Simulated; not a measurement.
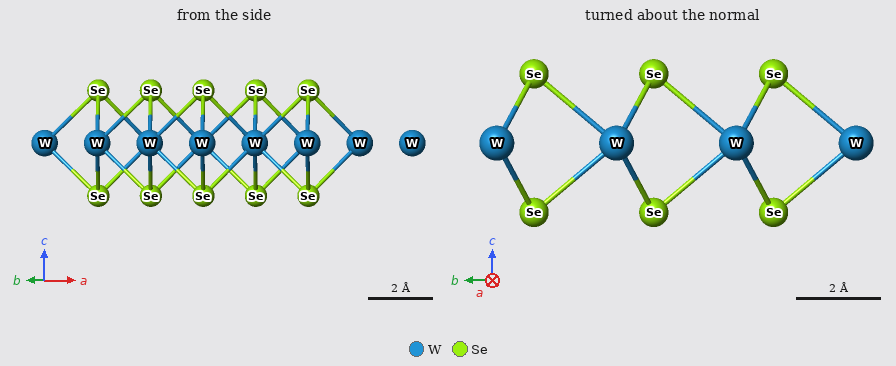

A ball-and-stick picture of a periodic sheet, seen from the side and turned about the normal. The surface normal points up in side views; the vacuum is left out. 2×3 cells are drawn in the plane, with atoms at the edges repeated.

The cell holds 1 W, 2 Se.

Q: What is exposed at the top and at the bottom?

A: The top face ends in Se, the bottom face in Se. The two faces are alike.

Q: What is the thickness of the slab?

A: About 3.3 Å from the lowest to the highest atom.

Q: Give the sequence of planes from the top.

A: Three planes: Se / W / Se.

Q: What is bonded to what?

A: The coordination shell of W holds six Se in a trigonal prismatic arrangement at about 2.5 to 2.6 Å. The neighbours of Se are three W in a trigonal pyramidal arrangement at about 2.5 to 2.6 Å. Some metal-metal contacts may not be counted. The contacts within bonding distance build WSe2 layers parallel to the surface.

The model was built from a structure listed in the Materials Project. The cell was then strained or its atoms displaced on purpose. A calculation with the program used it as input.

At this level of theory the run's own cell isn't at rest (forces up to 1.4 eV/Å), so its distances can differ from those at equilibrium, the more so the softer the solid.

The PBEsol+D3(BJ) single point behind this (3 atoms in its input) took 47 s of wall time on one thread of Arm Neoverse V1, with a peak memory of 0.71 GiB. Launch command: `dft run input.yaml --threads 1 --pin off --max-ram 2560MiB --backend cpu --events-out ev --progress --plain --runs-dir out`. The host was shared, so the time is rough. The program was a development build.
